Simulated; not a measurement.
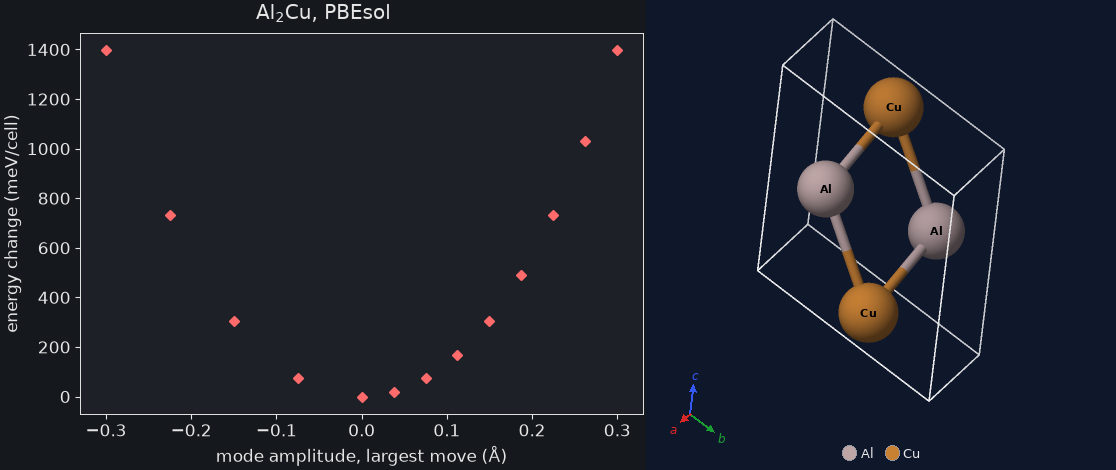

The plot gives the computed energy change against mode amplitude for Al₂Cu, space group Fm-3m (No. 225). The cell is drawn beside the plot.

Structure:
```
CELL_PARAMETERS angstrom
-2.02463 2.02463 2.86301
2.02463 -2.02463 2.86301
2.02463 2.02463 -2.86301
ATOMIC_POSITIONS crystal
Al 0.75000 0.25000 0.50000
Al 0.25000 0.75000 0.50000
Cu 0.50000 0.50000 0.00000
```

Displacement pattern for amplitude 1 (x, y, z for each atom, in the order of the cell):
```
atom      x     y     z
 Al1   1.00  0.00  0.00
 Al2   1.00  0.00  0.00
 Cu3  -0.85  0.00  0.00
```

How it was computed, with an electronic-structure code: a normal mode of the cell frozen into a crystal at growing amplitude, by plane-wave density functional theory with PAW datasets, free energies less that of the undisturbed cell, pressure positive in compression; scalar-relativistic. Level: PBEsol, no spin polarisation.

- wave cutoff: 420 eV
- k mesh: 16×16×16
- occupations: Gaussian
- smearing width: 0.15 eV
- k shift: (0, 0, 0) (mesh steps)
- start: relaxed

The points at mode amplitude −0.225, −0.075, 0.15 and 0.3 follow from computed ones by symmetry.

From this curve and the settings, what does the calculation give for the force along the mode and pressure at the same points?

The force along the mode falls from 10.8 eV/Å at mode amplitude −0.3000 Å to −10.8 eV/Å at 0.3000 Å, and changes sign near 0.000 Å. The pressure goes from 12.4 GPa at mode amplitude −0.3000 Å to 12.4 GPa at 0.3000 Å, not monotonically, with a low of 0.0 GPa at 0.0000 Å.

```csv
"mode amplitude, largest move (Å)",force along the mode (eV/Å),pressure (GPa)
-0.3000,10.8,12.4
-0.2250,7.1,6.8
-0.1500,4.3,3.0
-0.0750,2.0,0.8
0.0000,0.0,0.0
0.0375,-1.0,0.2
0.0750,-2.0,0.8
0.1125,-3.1,1.7
0.1500,-4.3,3.0
0.1875,-5.6,4.7
0.2250,-7.1,6.8
0.2625,-8.8,9.4
0.3000,-10.8,12.4
```

Run times: 9 of the runs behind this (PBEsol single point; inputs of 3 atoms) needed 5.9 to 26 s of wall time each (median 18 s), on 1 to 2 threads of AMD EPYC 9R45 (Zen 5) or Arm Neoverse V2. Launch command of the longest: `dft run input.yaml --threads 2 --pin off --max-ram 5120MiB --backend cpu --events-out ev --progress --plain --runs-dir out`. The hosts were shared, and the program was a development build.
